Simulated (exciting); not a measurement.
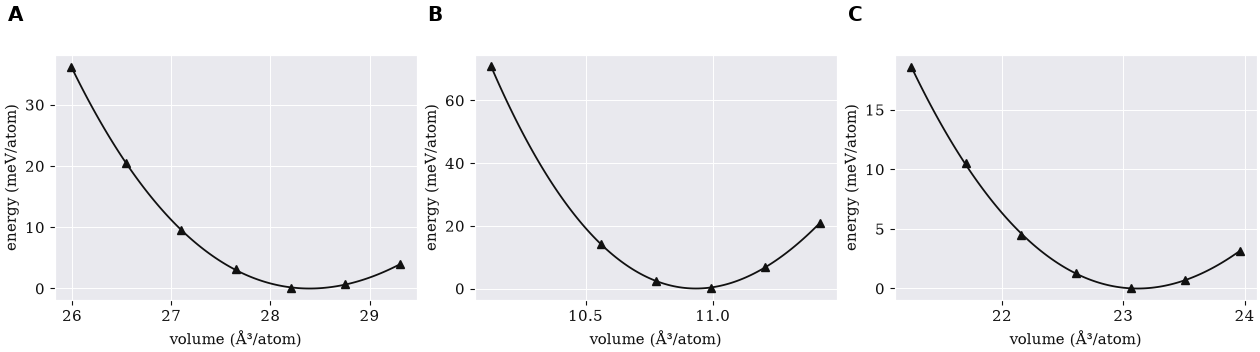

Each panel shows the energy against volume for one of these solids: Mg, Fm-3m (No. 225); Sn, I4_1/amd (No. 141); TaN, P-6m2 (No. 187).

How it was computed, with exciting sodium: all-electron LAPW DFT, no spin polarisation; energies at scaled volumes of the given cell, shape and fractions fixed, counted from the fit's minimum, third-order Birch-Murnaghan fit. Level: PBE.

### Match the panels to the solids.

A is Sn (energy from 0.15 meV/atom to 36.22 meV/atom, V0 28.4 Å³/atom, B0 46.7 GPa); B is TaN (energy from 0.31 meV/atom to 70.82 meV/atom, V0 10.93 Å³/atom, B0 334 GPa); C is Mg (energy from 0.04 meV/atom to 18.58 meV/atom, V0 23.12 Å³/atom, B0 34.8 GPa).

For Sn, limits of the calculation: the atomic fractions, and in a volume scan the shape, are frozen while scaling, which makes layered, chain and framework solids too stiff.

For TaN, limits of the calculation: the atomic fractions, and in a volume scan the shape, are frozen while scaling, which makes layered, chain and framework solids too stiff.

Cost: 20 of the runs behind this (PBE equation of state) took 13 s to 6.8 min of wall time each (median 3.4 min), on one thread of Arm Neoverse V1 or Arm Neoverse V2. Launch command: `OMP_NUM_THREADS=1 exciting_smp`. The hosts were shared, so the times are rough.
